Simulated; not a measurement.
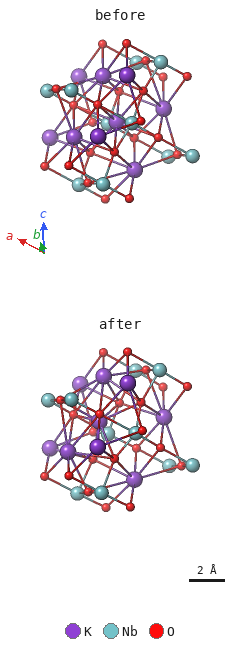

The structure of a defect cell of composition K$_{9}$Nb$_{8}$O$_{23}$ before (top) and after (bottom) a relaxation, at one scale.

Style: ball-and-stick. Shown: the atoms within 5.0 Å of the atom that moves most (axes of the cell of the calculation (origin shifted)), from a free direction.

Case: K on a O site (c), charge +0, atoms relaxed at the host's cell.

Method: DFT PBE, scalar-relativistic, plane waves, PAW. Set-up: plane-wave cutoff 420 eV; k-point mesh 2 × 2 × 2; occupations gaussian; smearing width 0.01 eV; collinear spin; atoms relaxed in a fixed cell; force threshold 0.025 eV/Å; at most 45 steps.

Summarise the run.

The energy falls by 6.001 eV per cell of the calculation in 16 accepted moves (19 points after the start). The largest force component goes from 11 to 0.021 eV/Å. The line search rejected the trial steps at points 3, 14, 18 of the run, counted from 0. A K atom moves most: 1.21 Å along +a. Largest moves by element: K 1.21 Å, Nb 0.33 Å, O 0.29 Å. The lattice vectors keep their values. Among the contacts that change: K–O 4.221 → 2.718 Å, K–Nb 4.473 → 3.362 Å, K–O 2.863 → 3.961 Å, K–K 3.011 → 4.026 Å. New near contacts form: K–O (4.22 → 2.72 Å). Near contacts open: K–O (2.86 → 3.96 Å). Bond angles that change, for instance: O–K–O 180.0° → 129.0°, O–K–O 85.3° → 135.5°, K–O–K 83.1° → 108.6°. The program noted that the starting moments weren't kept.

Limits of the set-up: the k-point mesh may be coarse for a cell with partly filled bands; the periodic images lie only 8.4 Å apart, so the values are limited by the cell's size.

Cost: the PBE relaxation behind this (40 atoms in its input) took 14 min of wall time on 4 threads of Arm Neoverse V1, with a peak memory of 2.7 GiB. The command was `dft run input.yaml --threads 4 --pin off --max-ram 6144MiB --backend cpu --events-out ev --progress --plain --runs-dir out`. The machine was shared, so the time is rough. The program was a development build.
